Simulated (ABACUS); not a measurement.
# NiSi2: geometry relaxation (part 3 of 3)

Continued. System: NiSi2 (Fm-3m, 3 atoms in the cell). Method: Kohn-Sham DFT of a periodic cell, PBE, PseudoDojo NC SR 0.4.1 PBE standard, spin-polarised (ABACUS 3.10.1); cutoff 1360.57 eV, 8×8×8 k-mesh, fermi-dirac of 0.05 eV, collinear spins. The structure derives from an entry of the Crystallography Open Database.

Geometry of the input (Å; fractional positions):
```
0.0000  2.7030  2.7030
2.7030  0.0000  2.7030
2.7030  2.7030  0.0000
Ni 0.0000  0.0000  0.0000
Si 0.7500  0.7500  0.7500
Si 0.2500  0.2500  0.2500
```

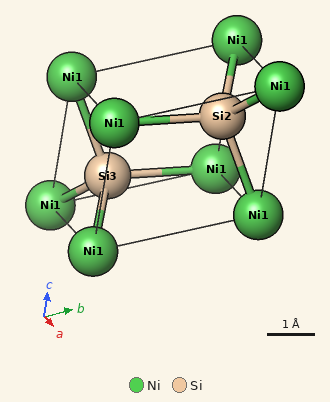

Figure 1. The geometry at step 1 of the log (ball-and-stick view of the cell of the calculation, seen slightly off an axis; atoms are numbered from 1 in the order of the input).

**Output, continued**
```
 Relaxation is not converged yet!
DIRECT COORDINATES
    atom                   x                   y                   z     mag                  vx                  vy                  vz
taud_Ni1            0.0000000000        0.0000000000        0.0000000000  1.0000        0.0000000000        0.0000000000        0.0000000000
taud_Si1            0.7500000000        0.7500000000        0.7500000000  0.0000        0.0000000000        0.0000000000        0.0000000000
taud_Si2            0.2500000000        0.2500000000        0.2500000000  0.0000        0.0000000000        0.0000000000        0.0000000000

                          Volume (Bohr^3) = 278.463267
                             Volume (A^3) = 41.263949

 Lattice vectors: (Cartesian coordinate: in unit of a_0)
            +0.000000           +2.742713           +2.742713
            +2.742713           +0.000000           +2.742713
            +2.742713           +2.742713           +0.000000
 Reciprocal vectors: (Cartesian coordinate: in unit of 2 pi/a_0)
            -0.182301           +0.182301           +0.182301
            +0.182301           -0.182301           +0.182301
            +0.182301           +0.182301           -0.182301

 -------------------------------------------
 STEP OF RELAXATION : 2
 -------------------------------------------

[... set-up of the moved cell ...]

 LCAO ALGORITHM --------------- ION=   2  ELEC=   1--------------------------------
          total magnetism (Bohr mag/cell) = 0.000039
       absolute magnetism (Bohr mag/cell) = 0.002799
                        nelec for spin up = 13.000020
                      nelec for spin down = 12.999980

 Density error is 0.005860667488
----------------------------------------------------------
     Energy           Rydberg                 eV
----------------------------------------------------------
 E_KohnSham     -352.5763425396      -4797.0472385380
 E_Harris       -351.4985085640      -4782.3825549720
 E_Fermi        0.9215762606         12.5386882860
----------------------------------------------------------

[... 11 further cycles ...]
 LCAO ALGORITHM --------------- ION=   2  ELEC=  13--------------------------------
          total magnetism (Bohr mag/cell) = 0.000000
       absolute magnetism (Bohr mag/cell) = 0.000000
                        nelec for spin up = 13.000000
                      nelec for spin down = 13.000000

 Density error is 0.000000059528
----------------------------------------------------------
     Energy           Rydberg                 eV
----------------------------------------------------------
 E_KohnSham     -352.5774401270      -4797.0621719813
 E_KS(sigma->0) -352.5770176384      -4797.0564237292
 E_Harris       -352.5774447827      -4797.0622353246
 E_band         -26.0987486785       -355.0916926974
 E_one_elec     -265.5547194698      -3613.0573155814
 E_Hartree      145.2602033879       1976.3664587147
 E_xc           -49.1788351211       -669.1123786498
 E_Ewald        -183.1032439468      -2491.2474399606
 E_entropy(-TS) -0.0008449772        -0.0114965042
 E_descf        0.0000000000         0.0000000000
 E_exx          0.0000000000         0.0000000000
 E_Fermi        0.9241239798         12.5733517836
----------------------------------------------------------

 charge density convergence is achieved
 final etot is -4797.06217198128 eV
 EFERMI = 12.57335178357 eV

 STATE ENERGY(eV) AND OCCUPATIONS    NSPIN == 2
SPIN UP :
[... levels at 58 further k points ...]

-------------------------------------------------
 Total Magnetism (uB)
-------------------------------------------------
                        Ni1         0.0000000909
                        Si1        -0.0000000380
                        Si2        -0.0000000380
-------------------------------------------------

 correction force for each atom along direction 1 is -0.000000
 correction force for each atom along direction 2 is -0.000000
 correction force for each atom along direction 3 is 0.000000
------------------------------------------------------------------------------------------
 TOTAL-FORCE (eV/Angstrom)
------------------------------------------------------------------------------------------
                       Ni1         0.0000000000         0.0000000000         0.0000000000
                       Si1         0.0000000000         0.0000000000         0.0000000000
                       Si2         0.0000000000         0.0000000000         0.0000000000
------------------------------------------------------------------------------------------

----------------------------------------------------------------
 TOTAL-STRESS (KBAR)
----------------------------------------------------------------
       -25.0011683104         0.0000000000         0.0000000000
        -0.0000000000       -25.0011683104        -0.0000000000
        -0.0000000000        -0.0000000000       -25.0011683104
----------------------------------------------------------------
 TOTAL-PRESSURE: -25.001168 KBAR

 Largest gradient in force is 0.000000 eV/A.
 Threshold is 0.020000 eV/A.

 Largest gradient in stress is 25.001168 kbar.
 Threshold is 1.000000 kbar.

 Relaxation is not converged yet!
DIRECT COORDINATES
    atom                   x                   y                   z     mag                  vx                  vy                  vz
taud_Ni1            0.0000000000        0.0000000000        0.0000000000  1.0000        0.0000000000        0.0000000000        0.0000000000
taud_Si1            0.7500000000        0.7500000000        0.7500000000  0.0000        0.0000000000        0.0000000000        0.0000000000
taud_Si2            0.2500000000        0.2500000000        0.2500000000  0.0000        0.0000000000        0.0000000000        0.0000000000

                          Volume (Bohr^3) = 273.126776
                             Volume (A^3) = 40.473164

 Lattice vectors: (Cartesian coordinate: in unit of a_0)
            +0.000000           +2.725080           +2.725080
            +2.725080           +0.000000           +2.725080
            +2.725080           +2.725080           +0.000000
 Reciprocal vectors: (Cartesian coordinate: in unit of 2 pi/a_0)
            -0.183481           +0.183481           +0.183481
            +0.183481           -0.183481           +0.183481
            +0.183481           +0.183481           -0.183481

 -------------------------------------------
 STEP OF RELAXATION : 3
 -------------------------------------------

[... set-up of the moved cell ...]

 LCAO ALGORITHM --------------- ION=   3  ELEC=   1--------------------------------
          total magnetism (Bohr mag/cell) = -0.000216
       absolute magnetism (Bohr mag/cell) = 0.003854
                        nelec for spin up = 12.999892
                      nelec for spin down = 13.000108

 Density error is 0.008558408052
----------------------------------------------------------
     Energy           Rydberg                 eV
----------------------------------------------------------
 E_KohnSham     -352.5755384492      -4797.0362983266
 E_Harris       -354.1483679962      -4818.4357421488
 E_Fermi        0.9526044643         12.9608486546
----------------------------------------------------------

[... 11 further cycles ...]
 LCAO ALGORITHM --------------- ION=   3  ELEC=  13--------------------------------
          total magnetism (Bohr mag/cell) = -0.000000
       absolute magnetism (Bohr mag/cell) = 0.000000
                        nelec for spin up = 13.000000
                      nelec for spin down = 13.000000

 Density error is 0.000000095139
----------------------------------------------------------
     Energy           Rydberg                 eV
----------------------------------------------------------
 E_KohnSham     -352.5778925789      -4797.0683279054
 E_KS(sigma->0) -352.5774645504      -4797.0625042782
 E_Harris       -352.5778828668      -4797.0681957657
 E_band         -25.6504812047       -348.9927008253
 E_one_elec     -263.6088942070      -3586.5830046948
 E_Hartree      144.5360155373       1966.5133775241
 E_xc           -49.2160757115       -669.6190628756
 E_Ewald        -184.2880821406      -2507.3679906047
 E_entropy(-TS) -0.0008560571        -0.0116472543
 E_descf        0.0000000000         0.0000000000
 E_exx          0.0000000000         0.0000000000
 E_Fermi        0.9480542142         12.8989393262
----------------------------------------------------------

 charge density convergence is achieved
 final etot is -4797.06832790539 eV
 EFERMI = 12.89893932619 eV

 STATE ENERGY(eV) AND OCCUPATIONS    NSPIN == 2
SPIN UP :
 1/29 kpoint (Cartesian) = 0.00000 0.00000 0.00000 (1150 pws)
       1     -91.553001       0.001953
       2     -51.944312       0.001953
       3     -51.944312       0.001953
       4     -51.944312       0.001953
       5      -0.666345       0.001953
       6       7.919242       0.001953
       7       7.919242       0.001953
       8       7.919242       0.001953
       9       9.626976       0.001953
      10       9.626976       0.001953
      11      12.470263       0.001953
      12      14.661883       0.000000
      13      14.661883       0.000000
      14      14.661883       0.000000
      15      15.287503       0.000000
      16      15.287503       0.000000
      17      15.287503       0.000000
      18      17.648018       0.000000

 2/29 kpoint (Cartesian) = 0.02294 0.02294 0.02294 (1130 pws)
       1     -91.552997       0.015625
       2     -51.944452       0.015625
       3     -51.944332       0.015625
       4     -51.944332       0.015625
       5      -0.439133       0.015625
       6       7.438592       0.015625
       7       7.990671       0.015625
       8       7.990671       0.015625
       9       9.587442       0.015625
      10       9.587442       0.015625
      11      12.081868       0.015625
      12      13.477045       0.000000
      13      13.856903       0.000000
      14      13.856903       0.000000
      15      15.938907       0.000000
      16      15.938907       0.000000
      17      16.924941       0.000000
      18      17.210133       0.000000

 3/29 kpoint (Cartesian) = 0.04587 0.04587 0.04587 (1125 pws)
       1     -91.552988       0.015625
       2     -51.944788       0.015625
       3     -51.944380       0.015625
       4     -51.944380       0.015625
       5       0.233563       0.015625
       6       6.191124       0.015625
       7       8.161869       0.015625
       8       8.161869       0.015625
       9       9.544736       0.015625
      10       9.544736       0.015625
      11      10.597538       0.015625
      12      12.879484       0.009314
      13      12.879484       0.009314
      14      13.938300       0.000000
      15      15.431796       0.000000
      16      15.431796       0.000000
      17      16.361901       0.000000
      18      18.429473       0.000000

 4/29 kpoint (Cartesian) = 0.06881 0.06881 0.06881 (1120 pws)
       1     -91.552977       0.015625
       2     -51.945116       0.015625
       3     -51.944418       0.015625
       4     -51.944418       0.015625
       5       1.318282       0.015625
       6       4.532075       0.015625
       7       8.307582       0.015625
       8       8.307582       0.015625
       9       9.653536       0.015625
      10       9.653536       0.015625
      11       9.664848       0.015625
      12      11.999260       0.015625
      13      11.999260       0.015625
      14      14.491070       0.000000
      15      14.945718       0.000000
      16      14.945718       0.000000
      17      15.713788       0.000000
      18      20.424594       0.000000

 5/29 kpoint (Cartesian) = 0.09174 0.09174 0.09174 (1106 pws)
       1     -91.552972       0.007812
       2     -51.945239       0.007812
       3     -51.944427       0.007812
       4     -51.944427       0.007812
       5       2.510236       0.007812
       6       3.103533       0.007812
       7       8.350196       0.007812
       8       8.350196       0.007812
       9       9.376681       0.007812
      10       9.798415       0.007812
      11       9.798415       0.007812
      12      11.577751       0.007812
      13      11.577751       0.007812
      14      14.723126       0.000000
      15      14.794986       0.000000
      16      14.794986       0.000000
      17      15.441583       0.000000
      18      22.113082       0.000000

 6/29 kpoint (Cartesian) = 0.00000 0.00000 0.04587 (1126 pws)
       1     -91.552996       0.011719
       2     -51.944438       0.011719
       3     -51.944370       0.011719
       4     -51.944370       0.011719
       5      -0.363454       0.011719
       6       7.468284       0.011719
       7       7.947312       0.011719
       8       7.947312       0.011719
       9       9.433199       0.011719
      10       9.682999       0.011719
      11      12.489534       0.011715
      12      12.880609       0.006922
      13      12.880609       0.006922
      14      13.938330       0.000000
      15      15.582539       0.000000
      16      15.991827       0.000000
      17      17.367051       0.000000
      18      17.367051       0.000000

[... levels at 52 further k points ...]

-------------------------------------------------
 Total Magnetism (uB)
-------------------------------------------------
                        Ni1        -0.0000000909
                        Si1         0.0000000281
                        Si2         0.0000000281
-------------------------------------------------

 correction force for each atom along direction 1 is -0.000000
 correction force for each atom along direction 2 is -0.000000
 correction force for each atom along direction 3 is 0.000000
------------------------------------------------------------------------------------------
 TOTAL-FORCE (eV/Angstrom)
------------------------------------------------------------------------------------------
                       Ni1         0.0000000000         0.0000000000         0.0000000000
                       Si1         0.0000000000         0.0000000000         0.0000000000
                       Si2         0.0000000000         0.0000000000         0.0000000000
------------------------------------------------------------------------------------------

----------------------------------------------------------------
 TOTAL-STRESS (KBAR)
----------------------------------------------------------------
         0.2842645238        -0.0000000000         0.0000000000
         0.0000000000         0.2842645238         0.0000000000
        -0.0000000000         0.0000000000         0.2842645238
----------------------------------------------------------------
 TOTAL-PRESSURE: 0.284265 KBAR

 Largest gradient in force is 0.000000 eV/A.
 Threshold is 0.020000 eV/A.

 Largest gradient in stress is 0.284265 kbar.
 Threshold is 1.000000 kbar.

 Relaxation is converged!

 --------------------------------------------
 !FINAL_ETOT_IS -4797.0683279053928345 eV
 --------------------------------------------
```

**Trajectory as extended XYZ (Å, eV, eV/Å), 3 frames, from step=0 to step=2**
```
3
Lattice="0.0000 2.7030 2.7030 2.7030 0.0000 2.7030 2.7030 2.7030 0.0000" Properties=species:S:1:pos:R:3:forces:R:3 step=0 energy=-4797.05793 pressure_GPa=3.58
Ni    0.0000    0.0000    0.0000    0.0000   0.0000   0.0000
Si    4.0545    4.0545    4.0545    0.0000   0.0000   0.0000
Si    1.3515    1.3515    1.3515    0.0000   0.0000   0.0000
3
Lattice="0.0000 2.7427 2.7427 2.7427 0.0000 2.7427 2.7427 2.7427 0.0000" Properties=species:S:1:pos:R:3:forces:R:3 step=1 energy=-4797.06217 pressure_GPa=-2.50
Ni    0.0000    0.0000    0.0000    0.0000   0.0000   0.0000
Si    4.1141    4.1141    4.1141    0.0000   0.0000   0.0000
Si    1.3714    1.3714    1.3714    0.0000   0.0000   0.0000
3
Lattice="0.0000 2.7251 2.7251 2.7251 0.0000 2.7251 2.7251 2.7251 0.0000" Properties=species:S:1:pos:R:3:forces:R:3 step=2 energy=-4797.06833 pressure_GPa=0.03
Ni    0.0000    0.0000    0.0000    0.0000   0.0000   0.0000
Si    4.0876    4.0876    4.0876    0.0000   0.0000   0.0000
Si    1.3625    1.3625    1.3625    0.0000   0.0000   0.0000
```

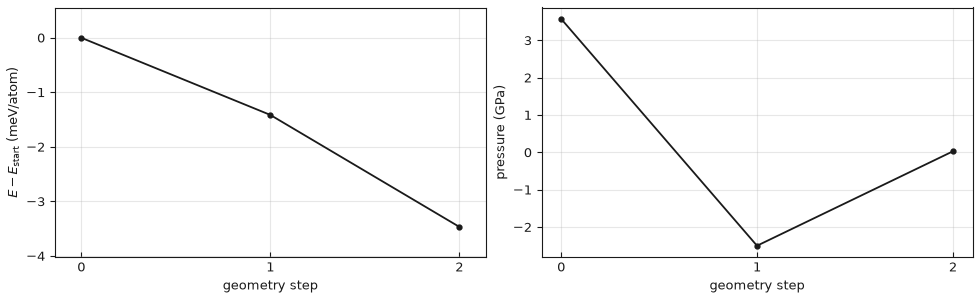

Figure 2. Progress of the relaxation, step by step (steps are counted from 0).

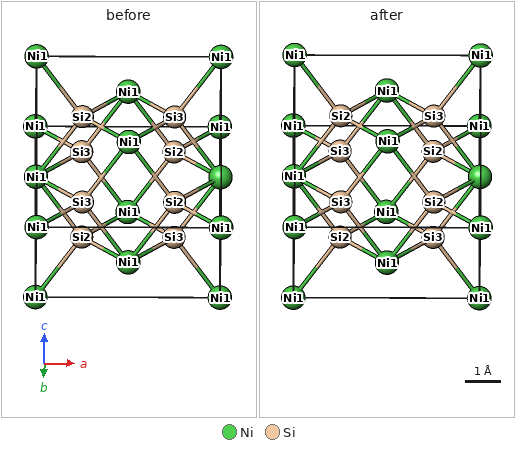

Figure 3. Before (left) and after (right) the relaxation, at one scale (ball-and-stick view of the cell 4 times as large as that of the calculation, set on its symmetry axes, seen at an oblique angle). The atoms keep their places relative to the cell (all moves are under 0.005 Å). The volume changes by +2.5 %, with a = b = c 5.406 → 5.450 Å (+0.8 %). Distances before and after: Ni1–Si2 2.341 → 2.360 Å. The space group stays Fm-3m (No. 225). The energy falls by 3.5 meV per atom in 2 geometry steps. All forces vanish by symmetry, so only the cell relaxes. Pressure: 3.58 GPa at the start and 0.03 GPa at the end. (Atoms are counted from 1 in the order of the input.)

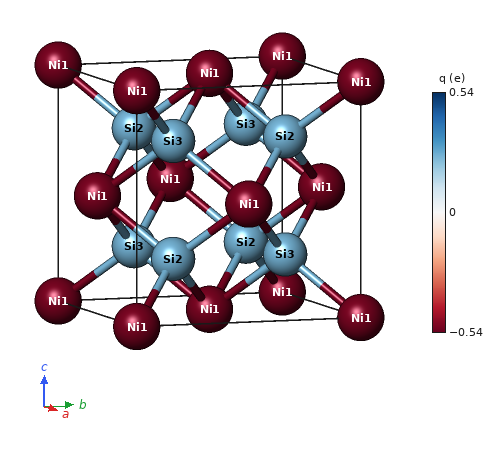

Figure 4. Mulliken charges, as the colour of each atom (ball-and-stick view of the cell 4 times as large as that of the calculation, set on its symmetry axes, seen slightly off an axis; atoms are numbered from 1 in the order of the input; Mulliken charges depend strongly on the basis). By element: Ni −0.51 and Si +0.26 e.

**Results in brief**

| quantity | value |
| --- | --- |
| outcome | converged |
| space group (tolerance 0.01 Å) | Fm-3m (225) |
| electrons treated | 26 |
| free energy | −4797.0683 eV |
| Fermi energy | 12.899 eV |
| net moment of the cell | 0.00 μB |
| integrated absolute moment | 0.00 μB |
| pressure | 0.03 GPa |
| final volume | 40.47 Å³ |
| largest force (length of the vector) at the end | under 0.001 eV/Å |
| final cell | a = 3.854 Å, b = 3.854 Å, c = 3.854 Å, α = 60.00°, β = 60.00°, γ = 60.00° |
| hardware | 4 threads of Intel Xeon (Sapphire Rapids), 32 GiB of memory available, shared host |

**Notes**

Points of doubt noted for this run: home made orbitals.
